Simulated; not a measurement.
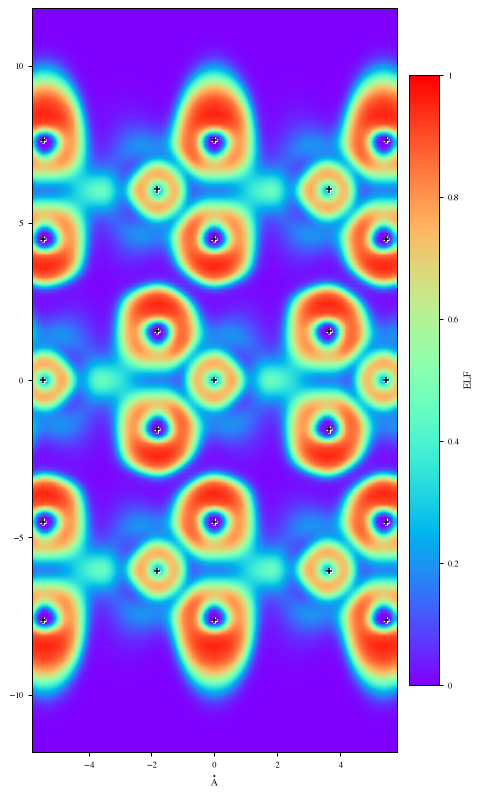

The ELF on a plane through atoms (crosses mark nuclei in the plane).

The calculation used DFT PBE+D3(BJ), scalar-relativistic, plane waves, PAW.

Candidates:
A. ZrS₂, a = 3.64 Å, b = 3.64 Å, c = 5.72 Å, α = 90.00°, β = 90.00°, γ = 120.00°. Space group P-3m1; a cell that goes back to a database of computed crystals (as listed there, or changed since), not necessarily the ambient phase.
B. MoS₂ (slab), a = 3.15 Å, b = 3.15 Å, c = 30.22 Å, α = 90.00°, β = 90.00°, γ = 120.00°. Computed without spin polarisation.

**Which candidate gave the map?**

Candidate B: MoS₂ on the (110) plane of the calculation cell, a cut from vacuum to vacuum, which holds S and Mo. Mo–S (2.40 Å): the ELF peaks at about 0.85 in the valence shell of S, 0.8 Å from its nucleus, and is about 0.45 at the midpoint.

Wall times: PBE+D3(BJ) cell relaxation (3 atoms), 4.6 s; PBE+D3(BJ) relaxation (9 atoms), 22 s. They ran on one thread of Intel Xeon 6975P-C (Granite Rapids). The times give a sense of scale, and aren't a controlled comparison. The hosts were shared, and the program was a development build.
